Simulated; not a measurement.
# Geometry relaxation of Cu

Cu (1 atom in the cell), computed with DFT r2SCAN, scalar-relativistic, plane waves, PAW, no spin polarisation.

The structure derives from a Materials Project entry. Figures and captions count atoms from 1; the log counts them from 0 in places.

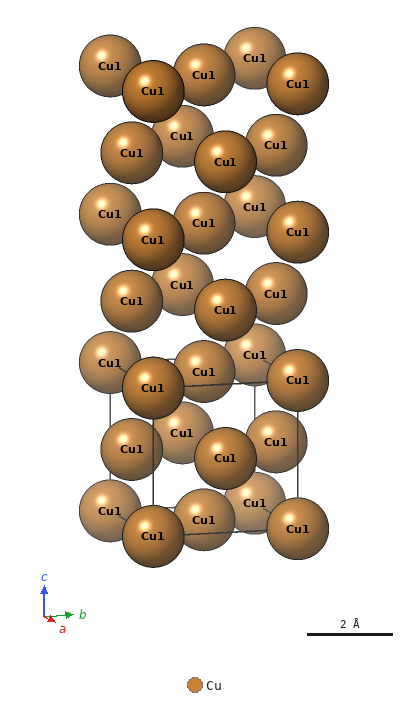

The starting structure (spheres-only view of the cell 4 times as large as that of the calculation, set on its symmetry axes, repeated 1 × 1 × 3, seen slightly off an axis; atoms are numbered from 1 in the order of the input).

Results in brief:

- outcome: converged
- space group (tolerance 0.01 Å): Fm-3m (225)
- electrons treated: 19
- free energy: −6631.2395 eV
- Fermi energy: 17.229 eV
- gap on the k-point mesh: none (metallic)
- pressure: 0.00 GPa
- final volume: 11.44 Å³
- largest force (length of the vector) at the end: under 0.001 eV/Å
- final cell: a = 2.529 Å, b = 2.529 Å, c = 2.529 Å, α = 60.00°, β = 60.00°, γ = 60.00°
- hardware: 1 thread of Intel Xeon @ 2.90GHz (Ice Lake), 32 GiB of memory available, shared host
- wall time: 17 s
- peak memory: 0.44 GiB

Input file:
```yaml
crystal:
  lattice:
    - [0.0, 1.7887153358, 1.7887153358]
    - [1.7887153358, 0.0, 1.7887153358]
    - [1.7887153358, 1.7887153358, 0.0]
  atoms:
    - { symbol: Cu, position: [0.0, 0.0, 0.0] }
basis:
  ecutwfc: 500
kpoints:
  mp_grid: { grid: [20, 20, 20] }
hamiltonian:
  xc: r2scan
scf:
  occupations: { method: gaussian, width: 0.1 }
output:
  forces: true
  stress: true
  eigenvalues: true
  write_density: true
  write_potential: true
  elf: true
  volumetric_format: npy
relax:
  adjacent_minimum: "off"
  f_tol: 0.005
  max_steps: 80
  cell: { stress_tol: 0.05 }
```

Launch command:
```bash
dft run input.yaml --threads 1 --pin off --max-ram 2560MiB --backend cpu --events-out ev --progress --plain --runs-dir out
```

Output:
```
Engine: dft, x86_64-unknown-linux-gnu
Pseudopotentials: kind: paw
Pseudopotential: Cu, paw, valence charge 19, recommended cutoff 500 eV (meta_gga), Cu.paw
Functional definition: r2SCAN
  parameter k0 = 0.174
  parameter k1 = 0.065
  parameter a1 = 4.9479
  exchange = r2scan_x(k0 = k0, k1 = k1, a1 = a1)
  correlation = r2scan_c
Crystal: 1 atoms, lattice volume = 11.446 Å³
Basis set: ecut = 500 eV, 283 PW (Γ), exchange–correlation on 80×80×80 points (64 copies of the dense FFT grid, shifted against one another)
Bands: 14, of which v1, the nominal top of the filled ones, is band 10 counted from 1 (9 counted from 0)
Symmetry: 48 space group operations
Space group: Fm-3m (ITA 225), of the structure as read, at distance tolerance 2.3e-5 Å
k-points: 256 of 8000
Non-local potential: Cu, projectors of the file, l = 0: 3, l = 1: 2, l = 2: 3, l = 3: 1
PAW form: soft (Blöchl's): semilocal exchange-correlation on the pseudo side does not see the compensation charge
PAW frozen core: Cu, regenerated for the run's functional (the file was generated under x = pbe(κ = 0.804, μ = 0.2195149727645171), c = pbe(β = 0.06672455060314922))
PAW one-centre angular grid: Cu, 590 points (default); XC on 160 Gauss nodes
Initial density: superposition of atomic densities (neutral atoms: chi_scale 0, normalization atom), corrected by the library's trained network
Initial wavefunctions: pseudopotential atomic-orbital guess
Functional: x = r2scan, c = r2scan; τ floored in thin density (d = 2e-4 eV/Å³)
SCF iter   1: F=—  HF=-6631.258083 eV  |F-HF|=—  |Δ(HF+E_count)|=         —  Δρ=4.06e-2  dr2=1.03e-1  dr2_τ=7.57e-4  ethr=1.77e-3  ⟨swp⟩=5.1  Hψ=17846  notcnv=0
preconditioner: auto → none  [metal: Δε(μ)=0.083 eV  Ē_g=18.365 eV  σ=0.100 eV  W_gap=0.43  n_scr=0 (ndim 8)  ℏωp=36.4 eV  f_vac=0.000  D(μ)=0.22/eV (n_scr^D=0)]
SCF iter   2: F=—  HF=-6631.269284 eV  |F-HF|=—  |Δ(HF+E_count)|=   1.12e-2  Δρ=3.92e-2  dr2=9.44e-2  dr2_τ=1.10e-3  ethr=5.41e-4  ⟨swp⟩=2.7  Hψ=8293  notcnv=0  defer=104
SCF iter   3: F=—  HF=-6631.239523 eV  |F-HF|=—  |Δ(HF+E_count)|=   2.98e-2  Δρ=4.73e-3  dr2=1.47e-3  dr2_τ=9.78e-6  ethr=4.97e-4  ⟨swp⟩=2.1  Hψ=6070  notcnv=0  defer=104
SCF iter   4: F=—  HF=-6631.239445 eV  |F-HF|=—  |Δ(HF+E_count)|=   7.88e-5  Δρ=3.56e-4  dr2=1.26e-5  dr2_τ=6.13e-7  ethr=7.74e-6  ⟨swp⟩=1.3  Hψ=4359  notcnv=0  defer=104
SCF iter   5: F=—  HF=-6631.239449 eV  |F-HF|=—  |Δ(HF+E_count)|=   4.75e-6  Δρ=1.53e-4  dr2=1.36e-6  dr2_τ=2.54e-8  ethr=6.65e-8  ⟨swp⟩=2.3  Hψ=4757  notcnv=0  defer=104
SCF iter   6: F=—  HF=-6631.239452 eV  |F-HF|=—  |Δ(HF+E_count)|=   2.99e-6  Δρ=4.34e-5  dr2=1.37e-7  dr2_τ=1.23e-9  ethr=7.18e-9  ⟨swp⟩=2.0  Hψ=4914  notcnv=0  defer=104
SCF iter   7: F=-6631.239452 eV  HF=-6631.239452 eV  |F-HF|=8.00e-11  |Δ(HF+E_count)|=   2.27e-8  Δρ=1.31e-6  dr2=5.55e-11  dr2_τ=7.35e-12  ethr=5.26e-10  ⟨swp⟩=9.5  Hψ=22708  notcnv=0
SCF 1 converged in 7 iterations: F = -6631.239452 eV  dr2 = 5.55e-11
  greatest PAW one-centre occupation: 1.000 electrons in one spin orbital (limit 2), on the Cu atom at site 0 (counted from 0), in its partial waves of l = 0
relax step   1: F+E_penalty+E_count = -6631.23945243 eV  Δ(F+E_penalty+E_count) = +0.000e0 eV  max|allowed force component| = 0.000e0 eV/Å  Δτ_max = 0.0000 Å  P = -0.106 GPa  Ω = 11.446 Å³  (7 SCF iters, dr2 threshold 1.00e-7 eV, accepted)
Crystal: 1 atoms, lattice volume = 11.442 Å³
Initial density: handed on by an earlier stage of this run
Initial wavefunctions: those handed on with the density
iter 1 solved again at ethr=9.07e-9 eV; its pass at ethr=3.10e-3 eV (dr2=1.72e-6 eV) is discarded
SCF iter   1: F=—  HF=-6631.239455 eV  |F-HF|=—  |Δ(HF+E_count)|=         —  Δρ=1.55e-4  dr2=1.68e-6  dr2_τ=1.15e-6  ethr=9.07e-9  ⟨swp⟩=1.1  Hψ=20066  notcnv=0
preconditioner: auto → none  [metal: Δε(μ)=0.049 eV  Ē_g=18.142 eV  σ=0.100 eV  W_gap=0.26  n_scr=0 (ndim 8)  ℏωp=36.4 eV  f_vac=0.000  D(μ)=0.24/eV (n_scr^D=0)]
SCF iter   2: F=—  HF=-6631.239457 eV  |F-HF|=—  |Δ(HF+E_count)|=   2.19e-6  Δρ=2.09e-4  dr2=2.60e-6  dr2_τ=1.82e-8  ethr=8.83e-9  ⟨swp⟩=2.3  Hψ=5409  notcnv=0
SCF iter   3: F=-6631.239456 eV  HF=-6631.239456 eV  |F-HF|=2.01e-8  |Δ(HF+E_count)|=   7.20e-7  Δρ=1.78e-5  dr2=1.18e-8  dr2_τ=7.07e-11  ethr=1.47e-10  ⟨swp⟩=5.9  Hψ=19921  notcnv=0
SCF 2 converged in 3 iterations: F = -6631.239456 eV  dr2 = 1.18e-8
relax step   2: F+E_penalty+E_count = -6631.23945615 eV  Δ(F+E_penalty+E_count) = -3.715e-6 eV  max|allowed force component| = 0.000e0 eV/Å  Δτ_max = 0.0000 Å  P = -0.053 GPa  Ω = 11.442 Å³  energy of the carried Pulay correction = +1.919e-6 eV  (3 SCF iters, dr2 threshold 2.79e-8 eV, accepted)
Crystal: 1 atoms, lattice volume = 11.439 Å³
iter 1 solved again at ethr=8.05e-9 eV; its pass at ethr=3.10e-3 eV (dr2=1.53e-6 eV) is discarded
SCF iter   1: F=—  HF=-6631.239457 eV  |F-HF|=—  |Δ(HF+E_count)|=         —  Δρ=1.42e-4  dr2=1.49e-6  dr2_τ=1.19e-6  ethr=8.05e-9  ⟨swp⟩=1.2  Hψ=20192  notcnv=0
preconditioner: auto → none  [metal: Δε(μ)=0.049 eV  Ē_g=18.146 eV  σ=0.100 eV  W_gap=0.26  n_scr=0 (ndim 8)  ℏωp=36.4 eV  f_vac=0.000  D(μ)=0.24/eV (n_scr^D=0)]
SCF iter   2: F=—  HF=-6631.239459 eV  |F-HF|=—  |Δ(HF+E_count)|=   2.24e-6  Δρ=1.96e-4  dr2=2.23e-6  dr2_τ=1.56e-8  ethr=7.82e-9  ⟨swp⟩=2.1  Hψ=5171  notcnv=0
SCF iter   3: F=—  HF=-6631.239459 eV  |F-HF|=—  |Δ(HF+E_count)|=   6.11e-7  Δρ=2.17e-5  dr2=1.51e-8  dr2_τ=1.17e-10  ethr=7.82e-9  ⟨swp⟩=2.1  Hψ=4792  notcnv=0
SCF iter   4: F=-6631.239459 eV  HF=-6631.239459 eV  |F-HF|=2.59e-9  |Δ(HF+E_count)|=   3.67e-9  Δρ=4.17e-6  dr2=1.14e-9  dr2_τ=3.05e-11  ethr=3.74e-11  ⟨swp⟩=6.9  Hψ=18272  notcnv=0
SCF 3 converged in 4 iterations: F = -6631.239459 eV  dr2 = 1.14e-9
relax step   3: F+E_penalty+E_count = -6631.23945874 eV  Δ(F+E_penalty+E_count) = -2.592e-6 eV  max|allowed force component| = 0.000e0 eV/Å  Δτ_max = 0.0000 Å  P = -0.001 GPa  Ω = 11.439 Å³  energy of the carried Pulay correction = +3.871e-6 eV  (4 SCF iters, dr2 threshold 7.10e-9 eV, accepted)
Initial wavefunctions: pseudopotential atomic-orbital guess (no wavefunctions were taken with the density)
iter 1 solved again at ethr=6.68e-11 eV; its pass at ethr=3.10e-3 eV (dr2=1.27e-8 eV) is discarded
SCF iter   1: F=—  HF=-6631.239454 eV  |F-HF|=—  |Δ(HF+E_count)|=         —  Δρ=4.48e-6  dr2=1.37e-9  dr2_τ=1.33e-10  ethr=6.68e-11  ⟨swp⟩=4.1  Hψ=31272  notcnv=0
preconditioner: auto → none  [metal: Δε(μ)=0.049 eV  Ē_g=18.147 eV  σ=0.100 eV  W_gap=0.26  n_scr=0 (ndim 8)  ℏωp=36.4 eV  f_vac=0.000  D(μ)=0.24/eV (n_scr^D=0)]
SCF iter   2: F=—  HF=-6631.239454 eV  |F-HF|=—  |Δ(HF+E_count)|=   2.35e-9  Δρ=6.26e-6  dr2=1.51e-9  dr2_τ=2.24e-11  ethr=7.23e-12  ⟨swp⟩=2.1  Hψ=5114  notcnv=0
SCF iter   3: F=—  HF=-6631.239454 eV  |F-HF|=—  |Δ(HF+E_count)|=  7.23e-10  Δρ=1.67e-6  dr2=2.48e-10  dr2_τ=3.92e-12  ethr=7.23e-12  ⟨swp⟩=2.0  Hψ=4963  notcnv=0
SCF iter   4: F=—  HF=-6631.239454 eV  |F-HF|=—  |Δ(HF+E_count)|=  4.27e-10  Δρ=1.85e-6  dr2=1.51e-10  dr2_τ=4.05e-12  ethr=1.30e-12  ⟨swp⟩=2.0  Hψ=5836  notcnv=0
SCF iter   5: F=—  HF=-6631.239454 eV  |F-HF|=—  |Δ(HF+E_count)|=  2.91e-11  Δρ=9.14e-7  dr2=3.60e-11  dr2_τ=5.62e-13  ethr=1.00e-12  ⟨swp⟩=1.3  Hψ=3957  notcnv=0
SCF iter   6: F=-6631.239454 eV  HF=-6631.239454 eV  |F-HF|=9.09e-13  |Δ(HF+E_count)|=  1.18e-11  Δρ=3.20e-7  dr2=4.90e-12  dr2_τ=4.94e-14  ethr=1.00e-12  ⟨swp⟩=4.0  Hψ=14353  notcnv=0
SCF 4 converged in 6 iterations: F = -6631.239454 eV  dr2 = 4.90e-12
relax step   4: F+E_penalty+E_count = -6631.23945377 eV  Δ(F+E_penalty+E_count) = +4.971e-6 eV  max|allowed force component| = 0.000e0 eV/Å  Δτ_max = 0.0000 Å  P = -0.001 GPa  Ω = 11.439 Å³  stress off target by 8.45e-4 GPa  SCF on the basis re-selected at this cell (its energy is not comparable with the rows above)  (6 SCF iters)
```

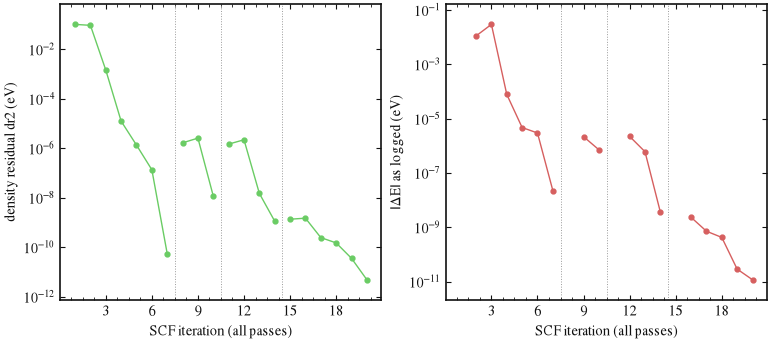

Convergence of the self-consistent field: density residual dr2 and size of the energy change against the SCF iteration. The dotted lines part the SCF passes of the relaxation: geometry steps, rejected trials and re-solves on a re-selected basis. The passes take 7, 3, 4 and 6 iterations.

```
basis re-selected at this cell: Δ(F+E_penalty+E_count) = +4.971e-6 eV, ΔP = -0.000 GPa vs the last step (what re-selecting the basis moved, of the pressure what is left beyond the Pulay correction that the steps carried, after the strain that the cell walked since its last selection, with what the two solves' SCF thresholds leave and, on support functions, any second-order correction that the steps lacked; it is no measure of the basis error at this ecutwfc). This SCF's stress stands 8.45e-4 GPa from its target on what of the cell is left free (relax.cell.stress_tol is 5.00e-2 GPa) and its largest allowed force component is 0.00e0 eV/Å (relax.f_tol is 5.00e-3 eV/Å): within both
SCF converged after 6 iterations
Free energy (F): -6631.239454 eV
Harris-Foulkes:  -6631.239454 eV  (|F-HF|=9.09e-13)
Internal energy: -6631.238241 eV  (E = F + TS)
E sigma→0 (E₀):  -6631.238848 eV
Entropy (-TS):   -0.001213 eV (-1.213 meV/atom)
Fermi energy:    17.228810 eV
--- Per-component energies (eV) ---
  E_band       = -374.720700
  E_kinetic    = 300.030473
  E_local      = -4001.863373  (includes V_loc(G=0)·N_el)
  E_nonlocal   = 395.367038
  E_hartree    = 1769.367290
  E_xc         = -83.935844
  E_vxc        = -124.878873  (∫ρ·V_xc dr)
  E_paw        = -1678.114925  (= ΣΔE_a)
  E_vpaw       = -491.102372  (= ΣTr[D̂ρ^β])
  E_aug_tail   = 0.000154  (compensation charges beyond the density's cutoff)
  E_vtau       = 8.991861  (kinetic-family band-sum trace: ∫τ·v_τ [+ j·A + Jᵃ·Aᵃ] dr)
  E_ewald      = -3331.787945
  E_core_change = -0.301108  (= ΣΔE_core)
  E_smearing   = -0.001213  (= −TS)
  E_closure    = 0.000000  (closes the sum)
  Σ components = -6631.239454   (vs F -6631.239454, Δ=0.00e0)
--- Forces (eV/Å), atoms counted from 1 ---
  atom   1  Cu     0.00000000    -0.00000000    -0.00000000
  max |Σ_I F_I| component: 1.64e-31 eV/Å
--- Stress (GPa, compression-positive) ---
       -0.000845       0.000000       0.000000
        0.000000      -0.000845       0.000000
        0.000000       0.000000      -0.000845
  P = ⅓ Tr σ = -0.0008 GPa (-0.008 kbar)
--- Band table (eV; the first three rows and the last of 256) ---
  k-point 0: bands = ["-99.2614", "-55.0147", "-55.0147", "-55.0147", "7.2715", "14.0465", "14.0465", "14.0465", "14.9104", "14.9104", "40.9070", "44.0025", "44.0025", "44.0025"]
  k-point 1: bands = ["-99.2610", "-55.0178", "-55.0151", "-55.0151", "7.3688", "14.0248", "14.0653", "14.0653", "14.9028", "14.9028", "40.4319", "42.6565", "43.6715", "43.6715"]
  k-point 2: bands = ["-99.2598", "-55.0267", "-55.0165", "-55.0165", "7.6579", "13.9646", "14.1155", "14.1155", "14.8858", "14.8858", "38.4361", "41.8411", "43.0398", "43.0398"]
  k-point 255: bands = ["-99.2398", "-55.0977", "-55.0977", "-55.0628", "12.7910", "13.4722", "13.4722", "14.8644", "15.6995", "23.8243", "23.8243", "25.9830", "26.8865", "47.0513"]
--- Relaxed structure (3 steps of the walk, 3 accepted, 1 SCFs on fresh bases) ---
  F+E_penalty+E_count = -6631.23945377 eV   max|allowed force component| = 0.000e0 eV/Å   (the final SCF, on the basis selected at the relaxed cell)
  cell:  # Å, volume = 11.4386 Å³
    - [2.3181703572512043e-35, 1.7883311165814788, 1.7883311165814788]
    - [1.7883311165814788, -2.8303199338974723e-34, 1.7883311165814788]
    - [1.7883311165814788, 1.7883311165814788, -2.029254303872298e-34]
  atoms:
    - { symbol: Cu, position: [0.0, 0.0, 0.0] }
```

Trajectory as extended XYZ (Å, eV, eV/Å), 4 frames, from step=1 to step=4:
```
1
Lattice="0.0000 1.7887 1.7887 1.7887 0.0000 1.7887 1.7887 1.7887 0.0000" Properties=species:S:1:pos:R:3:forces:R:3 step=1 energy=-6631.23945 pressure_GPa=-0.11
Cu    0.0000    0.0000    0.0000    0.0000   0.0000   0.0000
1
Lattice="0.0000 1.7885 1.7885 1.7885 0.0000 1.7885 1.7885 1.7885 0.0000" Properties=species:S:1:pos:R:3:forces:R:3 step=2 energy=-6631.23946 pressure_GPa=-0.05
Cu    0.0000    0.0000    0.0000    0.0000   0.0000   0.0000
1
Lattice="0.0000 1.7883 1.7883 1.7883 0.0000 1.7883 1.7883 1.7883 0.0000" Properties=species:S:1:pos:R:3:forces:R:3 step=3 energy=-6631.23946 pressure_GPa=-0.00
Cu    0.0000    0.0000    0.0000    0.0000   0.0000   0.0000
1
Lattice="0.0000 1.7883 1.7883 1.7883 0.0000 1.7883 1.7883 1.7883 0.0000" Properties=species:S:1:pos:R:3:forces:R:3 step=4 energy=-6631.23945 pressure_GPa=-0.00
Cu    0.0000    0.0000    0.0000    0.0000   0.0000   0.0000
```

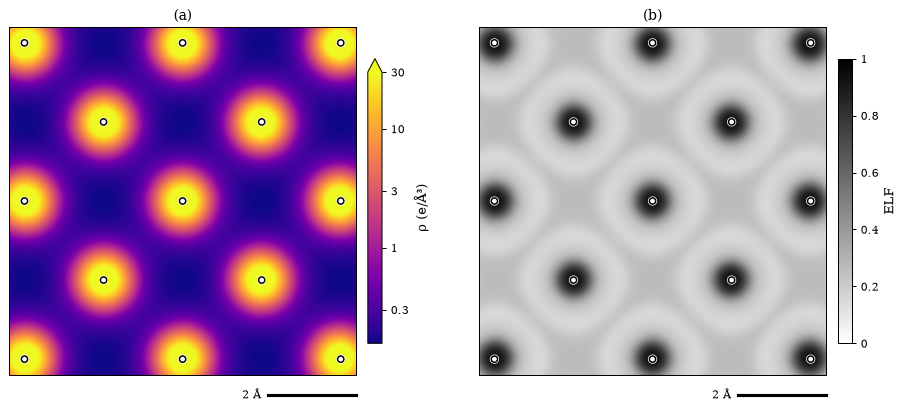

(a) valence charge density (pseudo); (b) electron localisation function on the (010) plane of the conventional cell. Circles mark the nuclei in the plane (Cu). Cu–Cu (2.53 Å): ρ at the midpoint is about 0.28 e/Å³; the ELF is about 0.20 at the midpoint; no localised pair between them. Away from the nuclei the density in this plane falls to 0.16 e/Å³ at its lowest. The strong features right at Cu lie inside the PAW spheres (semicore, d or f shells) and say nothing about bonding. The plotted fields are those of the smooth pseudo-waves, so they aren't physical inside the PAW spheres.

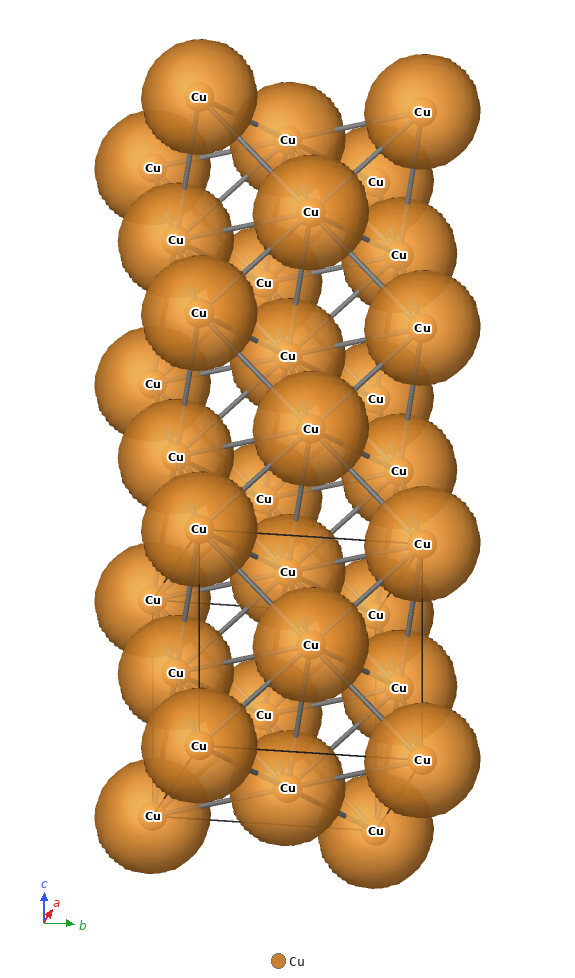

Isosurface of the valence pseudo-density at 0.6 e/Å³ (orange), seen at an oblique angle. Sticks mark near contacts. The outline is the cell set on symmetry axes. At this value the density breaks into separate islands; it holds about 85 % of the electrons treated as valence (semicore included). It is pinched off along the Cu–Cu (2.53 Å) contacts. On the grid the lowest density along these lines, outside the cores, is 0.28 e/Å³ (Cu–Cu, 2.53 Å).
